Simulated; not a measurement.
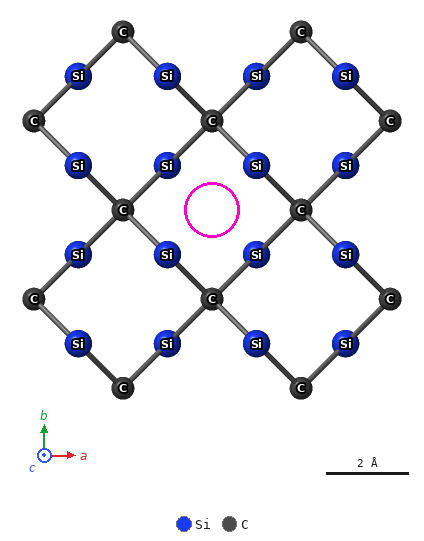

Perfect SiC. The picture is a ball-and-stick view of the atoms within 5.4 Å of one point, in a slice 3.4 Å thick across the line of sight, seen along the c axis.

All numbers below come from an electronic-structure code, DFT PBE, scalar-relativistic, plane waves, PAW. (plane-wave cutoff 420 eV; k-point mesh 1 × 1 × 1; occupations gaussian; smearing width 0.01 eV; no spin polarisation) The cell is small and the k-mesh coarse, so the numbers are rough. A uniform background neutralises the charged cell. The axes drawn are those of the host's conventional cell.

An extra lithium atom is put between the host's atoms (an interstitial) at the ringed place, in charge state +1. The supercell has 32 sites, and the atoms are relaxed at the host's cell.

How do the neighbours respond?

The Li atom starts with 4 Si at 1.90 Å, 6 C at 2.19 Å around its place and ends with 4 Si at 2.04 Å, 6 C at 2.18 Å. Of the host's atoms, a silicon atom moves furthest from its site, by 0.15 Å.

The relaxed defect, seen from the same direction:

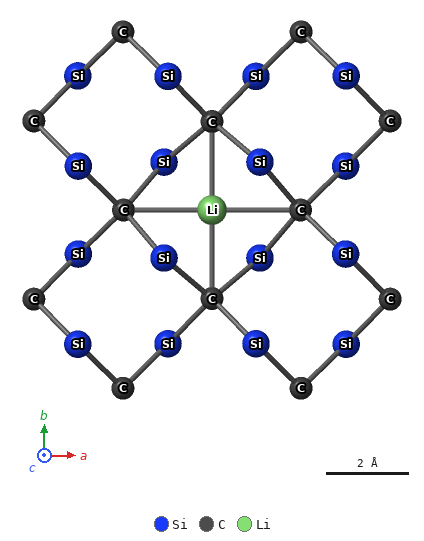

Wall time of the runs, where recorded: PBE single point (32 atoms), 1 s on 4 threads of Arm Neoverse V1; PBE relaxation (33 atoms), 5.5 s on 4 threads of Arm Neoverse N1. The times give a sense of scale, and aren't a controlled comparison. The machines were shared, and the program was a development build.
